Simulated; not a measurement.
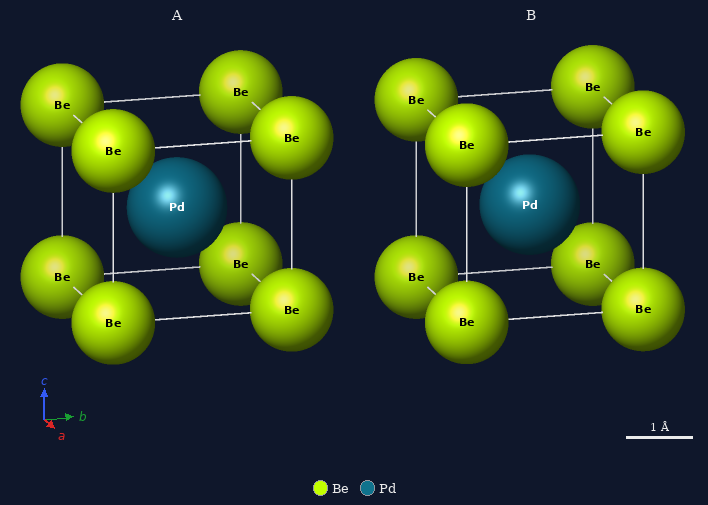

Two geometries of a crystal of BePd (set up in Pm-3m): one is the relaxed structure, the other was perturbed away from it. The picture is a spheres-only view of the cell of the calculation, seen slightly off an axis.

Level of theory: DFT PBEsol, scalar-relativistic, plane waves, PAW. (plane-wave cutoff 420 eV; k-point mesh 18 × 18 × 18; occupations gaussian; smearing width 0.1 eV; no spin polarisation)

> Which is the distorted one, and what does the distortion cost?

Structure A is the perturbed one. Uniaxial strain along c, −3.0 %, is applied. The a and b axes and the atoms are relaxed. The energy rises by 4.4 meV per atom. The pressure goes from 0.0 to 2.0 GPa. The principal stresses (compression positive) are 6.1 GPa along c and none across it. Both are metals. Cell: a = b 2.798 → 2.829 Å (+1.1 %), c 2.798 → 2.714 Å (−3.0 %). Volume −0.8 %. No atom moves by more than 0.005 Å relative to the cell. Near-neighbour distances before and after: Pd–Pd 2.798 → 2.714 to 2.829 Å, Be–Pd 2.423 → 2.417 Å. The space group (tolerance 0.01 Å) goes from Pm-3m (No. 221) to P4/mmm (No. 123).

Wall times with 2 atoms in the input, where recorded: PBEsol single point, 4 s; PBEsol cell relaxation, 44 s. They ran on one thread of Arm Neoverse V1. This isn't a like-for-like benchmark. The hosts were shared, so the times are rough. The program was a development build.
